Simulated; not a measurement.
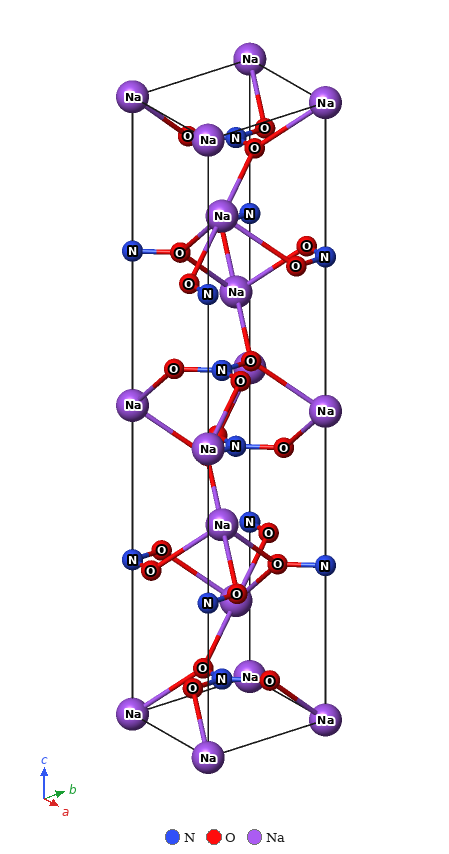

View slightly off an axis, drawn as a ball-and-stick model. The conventional unit cell is outlined; an atom on or near a face, edge or corner is repeated at each equivalent position. Cell: a = 5.02 Å, b = 5.02 Å, c = 16.43 Å, α = 90.00°, β = 90.00°, γ = 120.00°.

Where the cell comes from: a structure as deposited in the Crystallography Open Database, scaled to 97.3 % of the listed volume. No relaxation was applied. An electronic-structure calculation with the program was run on it.

Q: Characterise what is shown.

A: It has the composition NaNO3. The structure has R-3c (No. 167) symmetry and a rhombohedral (trigonal R) lattice. Content of the cell: 6 Na, 6 N, 18 O (Z = 6). The neighbours of N are three O in a trigonal planar arrangement at about 1.2 Å. The O atoms are each bonded to two Na and one N in a distorted trigonal planar arrangement (about 2.4 Å to Na, 1.2 Å to N). Each Na atom is coordinated by six O in an octahedral arrangement at about 2.4 Å. With all bonds counted the structure is a three-dimensional framework. Leaving out the bonds to Na, what remains is separate NO3 groups.

Method used: DFT, PAW plane waves, PBE. It ran with plane waves up to 420 eV, k-points about 0.23 Å⁻¹ apart, Fermi-Dirac smearing of 0.04 eV, no spin polarisation.

Q: Predict the gap.

A: An insulator at this level, with a gap of 3.16 eV on the k-mesh.

Q: What are the atomic charges by Bader's partition?

A: Na +0.89 e; N +0.89 e; O -0.59 e.

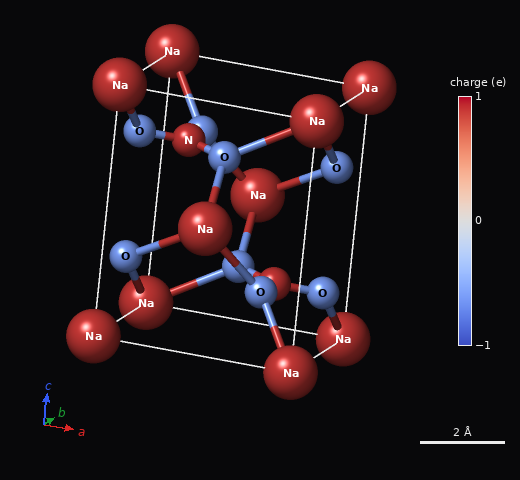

The atoms coloured by those charges. The run's cell of 10 atoms is drawn, so axes and origin can differ from the first picture.

Q: Can this geometry be taken as optimised?

A: No. The largest force is 0.98 eV/Å, on O. The pressure is 6.3 GPa, so the cell would expand.

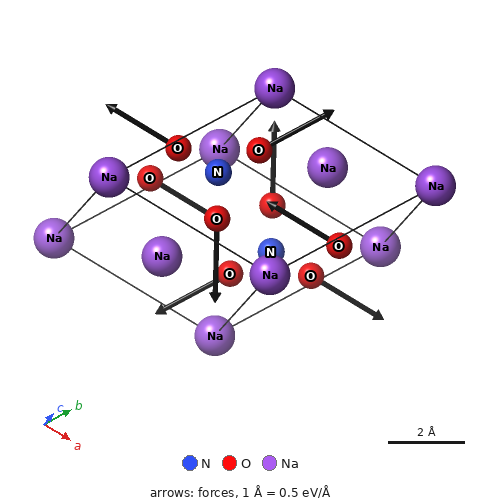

The forces as arrows. The run's cell of 10 atoms is drawn, so axes and origin can differ from the first picture.

Run time: the run behind this (10 atoms in its input) took 36 s on 2 threads (processor not recorded). The command was `dft run input.yaml --threads 2 --pin off --max-ram 5120MiB --backend cpu --events-out ev --progress --plain --runs-dir out`. The program was a development build.
